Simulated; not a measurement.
System: wurtzite CdTe, space group P6_3mc (No. 186), 4 atoms in the cell. The cell is scaled at fixed shape and fractional positions. At 35.33 Å³/atom, a = 4.633 Å, c = 7.602 Å (hexagonal axes). r2SCAN, all-electron LAPW, no spin polarisation, no spin-orbit coupling, 7×7×4 k mesh, Fermi-Dirac smearing of 0.05 eV.

At −0.1 GPa the lowest conduction levels at the points plotted lie 1.21 eV (Γ) and 2.42 eV (A) above the valence top at Γ.

**How does each level move from −2.1 GPa to 2.8 GPa?**

Γ rises by 0.40 eV and A rises by 0.24 eV. Straight lines through the points have slopes of +83 at Γ and +49 at A (meV per GPa). The lowest is the one at Γ, over the whole range, so among these points the gap stays direct.

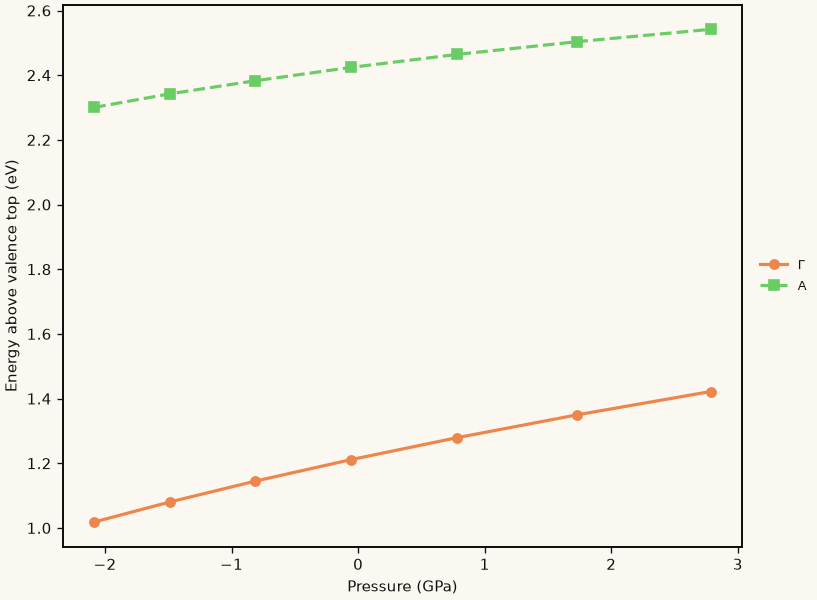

Lowest conduction level at each named k point, counted from the valence-band top at Γ.

| pressure | Γ (eV) | A (eV) | volume (Å³/atom) |
| --- | --- | --- | --- |
| −2.1 GPa | 1.02 | 2.30 | 37.45 |
| −1.5 GPa | 1.08 | 2.34 | 36.75 |
| −0.8 GPa | 1.15 | 2.38 | 36.04 |
| −0.1 GPa | 1.21 | 2.42 | 35.33 |
| 0.8 GPa | 1.28 | 2.46 | 34.63 |
| 1.7 GPa | 1.35 | 2.50 | 33.92 |
| 2.8 GPa | 1.42 | 2.54 | 33.21 |

Spin-orbit coupling is left out, which matters for Te. LDA, GGA and most meta-GGA functionals understate gaps. The usual form of CdTe is zincblende.

Cost: 7 timed runs behind this (r2SCAN single point; inputs of 4 atoms) took 35 to 37 s of wall time each (median 37 s), on 2 threads of Arm Neoverse V1. Launch command: `dft run input.yaml --threads 2 --pin off --max-ram 6144MiB --backend cpu --events-out ev --progress --plain --runs-dir out`. The hosts were shared, and the program was a development build.
